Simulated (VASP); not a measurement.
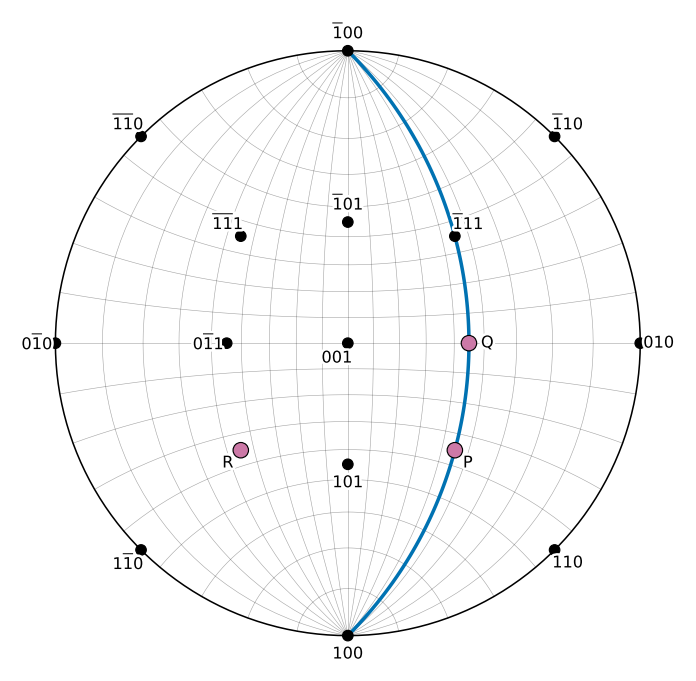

Stereographic projection of plane normals (upper hemisphere) centred on (0 0 1). Crystal: CaTl, an entry of the Crystallography Open Database, as set up for an electronic-structure calculation. The drawing is computed from the coordinates (standard cell, symmetry found to 0.002 Å).

a = 3.847 Å, b = 3.847 Å, c = 3.847 Å, α = 90.00°, β = 90.00°, γ = 90.00°.

Index the poles marked P, Q, R.

Answer. P is (1 1 1), 54.7° from the centre; Q is (0 1 1), 45.0° from the centre; R is (1 −1 1), 54.7° from the centre.

Which zone does the coloured great circle trace?

Answer. The zone [0 1 −1]: its poles satisfy k − l = 0.

What is the angle between the normals of (1 −1 1) and (0 −1 0), and what are their d_hkl = 1/|g|?

Answer. 54.7°; d = 2.221 Å and 3.847 Å.

Timing: the PBE single point behind this (2 atoms in its input) took 12 s of wall time on one MPI rank of Intel Xeon Platinum 8559C (Emerald Rapids). Launch command: `mpirun -np 1 vasp_std > vasp.out`. The host was shared with other jobs, which can slow a run.
